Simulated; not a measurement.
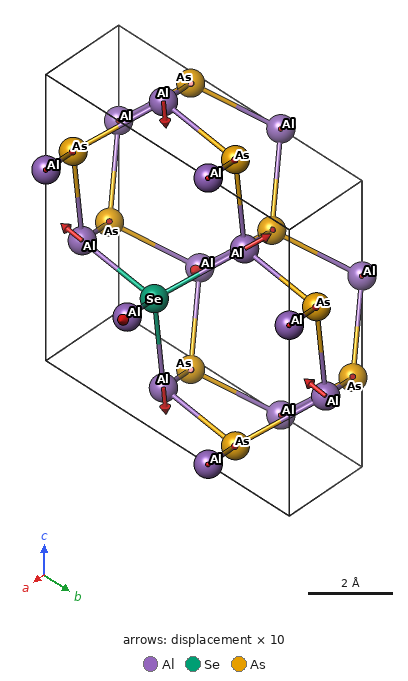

A relaxation of a defect cell of composition Al6As5Se. The starting structure is drawn; red arrows show the displacements, magnified 10 times.

Style: ball-and-stick. Shown: the cell of the calculation, slightly off an axis.

Case: Se on a As site (b), charge +0, atoms relaxed at the host's cell.

Level of theory: DFT PBE, scalar-relativistic, plane waves, PAW.

Input
```yaml
crystal:
  lattice:
    - [0.0, 0.0, -6.6411715163]
    - [0.0, -7.0003498317, 0.0]
    - [-6.0624807896, 3.5001749158, 0.0]
  atoms:
    - { symbol: Al, position: [0.9993048796, 0.3333333333, 0.3333333333], spin: 0.2 }
    - { symbol: Al, position: [0.9993048796, 0.0, 0.6666666667] }
    - { symbol: Al, position: [0.9993048796, 0.6666666667, 0.0] }
    - { symbol: Al, position: [0.4993048796, 0.3333333333, 0.0], spin: 0.2 }
    - { symbol: Al, position: [0.4993048796, 0.0, 0.3333333333], spin: 0.2 }
    - { symbol: Al, position: [0.4993048796, 0.6666666667, 0.6666666667], spin: 0.2 }
    - { symbol: Se, position: [0.6246951204, 0.3333333333, 0.3333333333], spin: 0.2 }
    - { symbol: As, position: [0.6246951204, 0.0, 0.6666666667] }
    - { symbol: As, position: [0.6246951204, 0.6666666667, 0.0] }
    - { symbol: As, position: [0.1246951204, 0.3333333333, 0.0] }
    - { symbol: As, position: [0.1246951204, 0.0, 0.3333333333] }
    - { symbol: As, position: [0.1246951204, 0.6666666667, 0.6666666667] }
  host:
    lattice:
      - [4.0416538597, 0.0, 0.0]
      - [-2.0208269299, 3.5001749158, 0.0]
      - [0.0, 0.0, 6.6411715163]
    atoms:
      - { symbol: Al, position: [0.3333333333, 0.6666666667, 0.0006951204] }
      - { symbol: Al, position: [0.6666666667, 0.3333333333, 0.5006951204] }
      - { symbol: As, position: [0.3333333333, 0.6666666667, 0.3753048796] }
      - { symbol: As, position: [0.6666666667, 0.3333333333, 0.8753048796] }
basis:
  ecutwfc: 420
  xc_grid: 2
kpoints:
  mp_grid: { grid: [2, 3, 3], shift: [0.5, 0.0, 0.0] }
hamiltonian:
  xc: pbe
scf:
  occupations: { method: gaussian, width: 0.01 }
output:
  forces: true
  stress: false
  eigenvalues: true
  populations: true
  charged_corrections:
    defect_position: [0.62469512, 0.33333333, 0.33333333]
    epsilon: [[11.246, 0.0, 0.0], [0.0, 11.246, 0.0], [0.0, 0.0, 12.0316]]
magnetization:
  spin_polarized: true
relax:
  adjacent_minimum: "off"
  f_tol: 0.025
  max_steps: 45
```

Command:
```bash
dft run input.yaml --threads 4 --pin off --max-ram 8192MiB --backend cpu --events-out ev --progress --plain --runs-dir out
```

**Atoms of which element are displaced furthest, and by how much?**

Aluminium: up to 0.075 Å, against 0.016 Å for arsenic.

**What happened in the run?**

The energy falls by 89.3 meV per cell of the calculation in 2 geometry steps. The largest force component goes from 0.63 to 0.0061 eV/Å. The largest moves, 0.075 Å, are those of Al4, Al5 and Al6. Al6 goes along [−1 3 3]. Largest moves by element: Al 0.075 Å, As 0.016 Å, Se 0.004 Å. The cell stays as it was. Near-neighbour distances that change, for instance: Al4–Se7 2.478 → 2.552 Å, Al1–Se7 2.488 → 2.555 Å, Al1–As10 2.478 → 2.459 Å, Al2–As10 2.478 → 2.468 Å. Cost: 33 s on 4 threads of Arm Neoverse N1, with other jobs on the host, peak memory 0.75 GiB.

Limits of the set-up: the k-point mesh may be coarse for a cell with partly filled bands; the periodic images lie only 6.6 Å apart, so the values are limited by the cell's size.
